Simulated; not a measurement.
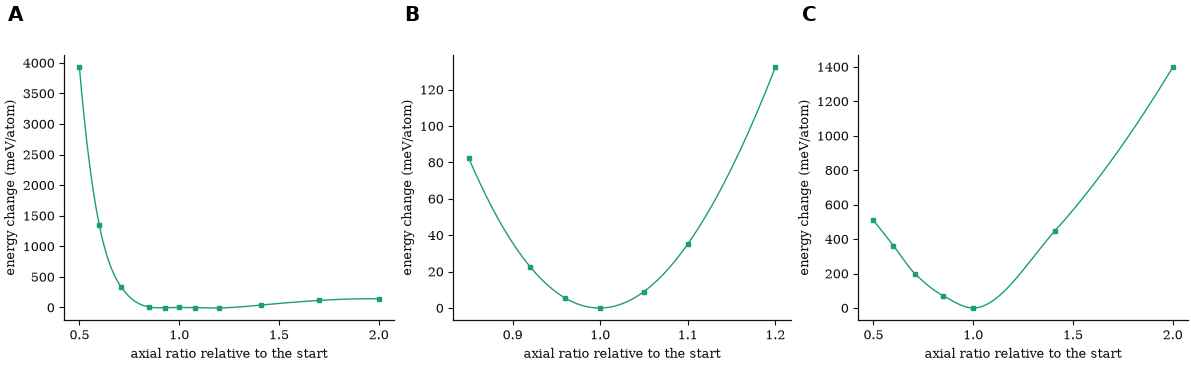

Each panel shows the energy change against relative axial ratio for one of these solids: HfB, Fm-3m (No. 225), 12.3 Å³/atom, path trigonal; Zn, Im-3m (No. 229), 15.5 Å³/atom, path trigonal; ZrS₂, P-3m1 (No. 164), 22.3 Å³/atom, path axial.

How it was computed, with an electronic-structure code: deformation of a crystal at fixed volume, lengths along the axis scaled against those across it, fractional coordinates fixed, by plane-wave density functional theory with PAW datasets, free energies less that of the undisturbed cell, pressure positive in compression; scalar-relativistic. Level: LDA, no spin polarisation.

Question: Which panel belongs to which solid?

Answer: A is Zn (energy change from −8 meV/atom to 3926 meV/atom); B is ZrS₂ (energy change from 0 meV/atom to 132 meV/atom); C is HfB (energy change from 0 meV/atom to 1397 meV/atom).

For HfB, limits of the calculation: reference crystal is not relaxed.

For Zn, limits of the calculation: reference crystal is not relaxed.

For ZrS₂, limits of the calculation: gap closes along the scan on a mesh chosen for the insulator; odd k mesh can miss points on the zone edge; reference crystal is not relaxed; the atomic fractions, and in a volume scan the shape, are frozen while scaling, which makes layered, chain and framework solids too stiff.

Timing: 25 of the runs behind this (LDA single point) took 1.7 to 16 s of wall time each (median 5.5 s), on one thread (processor not recorded). Launch command of the longest: `dft run input.yaml --threads 1 --pin off --max-ram 1228MiB --backend cpu --events-out ev --progress --plain --runs-dir out`. The program was a development build.
